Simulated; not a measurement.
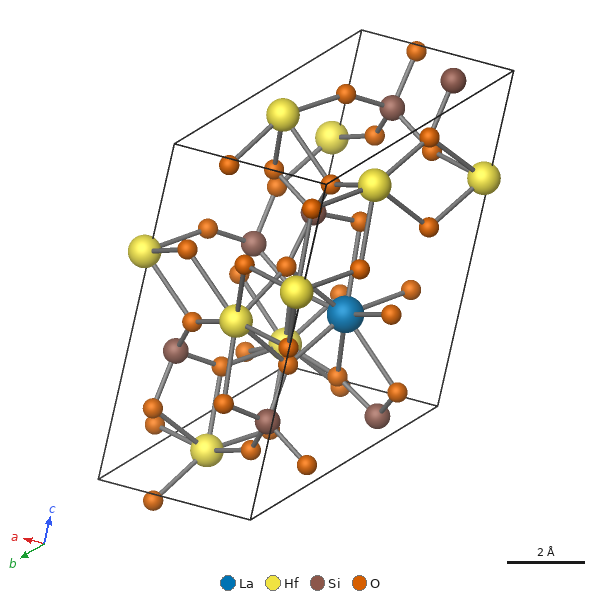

A ball-and-stick rendering, viewed from a general direction. Lines trace the edges of the supercell. The host is HfSiO₄, in a cell of 36 sites, and the cell carries a charge of -1.

> Identify the point defect.

Lanthanum on a hafnium site (a substitutional impurity). It is bonded to eight O at about 2.2 to 2.5 Å. Some metal-metal contacts may not be counted.

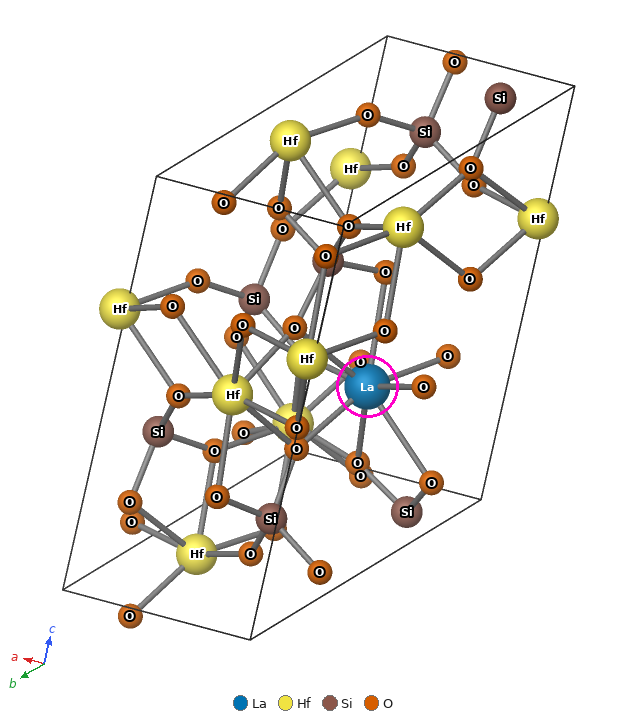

The same cell with a ring at the defect's site.

The atoms were relaxed in the host's cell with DFT PBEsol, scalar-relativistic, plane waves, PAW.

Time and hardware: the PBEsol relaxation behind this took 23 s of wall time on 8 threads of Arm Neoverse V1. Shared machine; development build.
